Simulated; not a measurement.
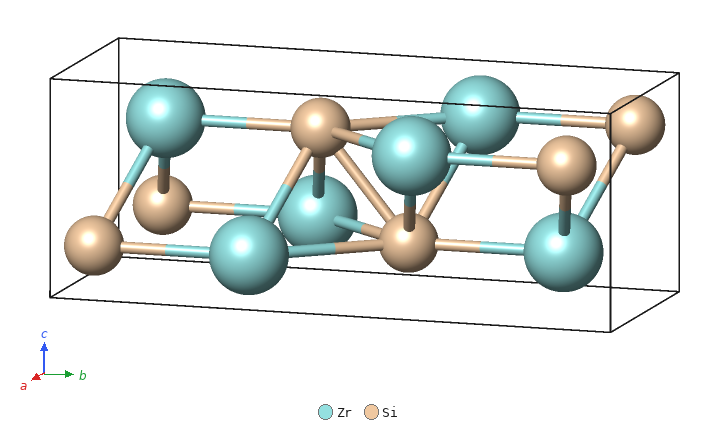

Shown here is a ball-and-stick view of the crystal, taken slightly off an axis. The wireframe shows the conventional unit cell.

ZrSi, space group Cmcm (No. 63), a = 3.772 Å, b = 9.961 Å, c = 3.770 Å, α = 90.00°, β = 90.00°, γ = 90.00°. Starting structure: a structure as deposited in the Crystallography Open Database. Earlier steps of the study may have refined or changed the cell and positions. It went into a calculation with the program.

This one geometry was computed with an electronic-structure code (DFT, plane waves, PAW) at four levels of theory: LDA, PBE, PBE with spin-orbit coupling and r2SCAN.

> Which level gives the highest pressure at this volume, and what does that say about its equilibrium volume?

Highest: PBE (0.0 GPa) and PBE with spin-orbit coupling (0.0 GPa), which points to the largest equilibrium volume. Lowest, with the smallest volume: LDA (-6.7 GPa). Levels within 0.5 GPa of each other can't be told apart.

> How does the band gap change with the level of theory?

All levels give a metal.

> Collect the results in a table.

| level | cutoff (eV) | k-mesh of the run's cell | gap (eV) | pressure (GPa) |
| --- | --- | --- | --- | --- |
| LDA | 420 | 12×12×12 | metal | -6.7 |
| PBE | 420 | 12×12×12 | metal | 0.0 |
| PBE with spin-orbit coupling | 420 | 12×12×12 | metal | 0.0 |
| r2SCAN | 500 | 12×12×12 | metal | -0.7 |

Gaps are taken on the k-mesh or band path of each run.

Wall times with 4 atoms in the input: LDA single point, 2.2 min; PBE single point, 2.3 min; r2SCAN single point, 4.1 min; PBE single point with spin-orbit coupling, 4.2 min. They ran on one thread of Intel Xeon Platinum 8259CL (Skylake/Cascade Lake). Each time covers all that its run computed. The hosts were shared with other jobs. The program was a development build.
